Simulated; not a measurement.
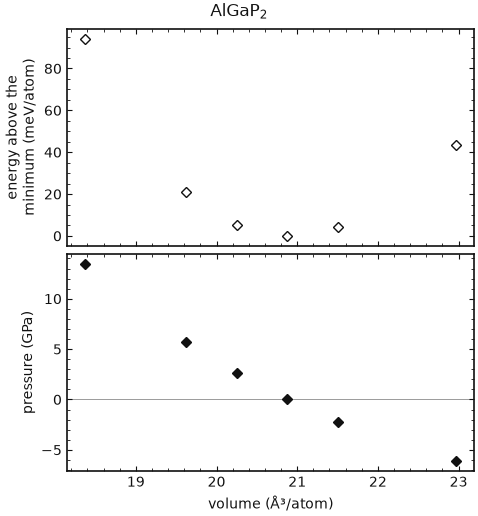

The picture above shows the energy above the minimum and pressure against volume for AlGaP₂, space group P-4m2 (No. 115).

The given structure:
```
Al Ga P
1.0
     3.89608    0.00000    0.00000
     0.00000    3.89608    0.00000
     0.00000    0.00000    5.50200
Al Ga P
1 1 2
Direct
  0.50000 0.50000 0.50000
  0.00000 0.00000 0.00000
  0.00000 0.50000 0.25116
  0.50000 0.00000 0.74884
```

Calculation: third-order Birch-Murnaghan fit to density functional energies at scaled volumes of the given relaxed cell, shape and atoms relaxed at each volume (as far as symmetry leaves them free); energies count from the fitted minimum; plane waves with PAW datasets, Γ-centred k mesh. Level: PBE, no spin polarisation.

wave cutoff 420 eV; k mesh 8×8×6; occupations Gaussian; smearing width 0.02 eV.

The points at volume 19.000 Å³/atom and 22.132 Å³/atom are left out of the plot. What values does the calculation give there?

```csv
volume (Å³/atom),energy above the minimum (meV/atom),pressure (GPa)
19.000,50.1,9.25
22.132,16.6,-4.07
```

Wall times with 4 atoms in the input, where recorded: PBE fixed-volume relaxation (7 runs), 20 to 35 s each; PBE cell relaxation, 60 s. They ran on one thread of Intel Xeon Platinum 8488C (Sapphire Rapids). The times give a sense of scale, and aren't a controlled comparison. The hosts were shared, so the times are rough. The program was a development build.
